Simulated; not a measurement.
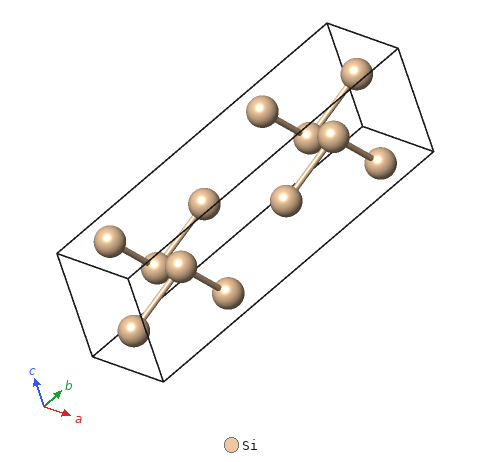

Ball-and-stick representation of a periodic structure, projected from a general direction. The frame is the conventional unit cell; atoms at its boundary are shown with their periodic copies.

The bonds drawn are Si–Si up to 2.58 Å (cut-off distances).

### What is the cell content?

8 (silicon), counting shared atoms by their share.

### Lattice type?

Primitive monoclinic.

### Give the space group.

P2/c (No. 13), with Si on 2f, Si on 2e, Si on 2f and Si on 2e.

### Describe the bonded network.

The contacts within bonding distance build Si layers parallel to (010).

The structure was taken from a structure listed in the Materials Project. The crystal was then opened or pressed together across a cut. The program was used for an electronic-structure calculation on it.

The r2SCAN single point behind this (8 atoms in its input) took 81 s (wall time) on 2 threads of Intel Xeon Platinum 8488C (Sapphire Rapids), with a peak memory of 2.2 GiB. The host was shared, so the time is rough. The program was a development build.
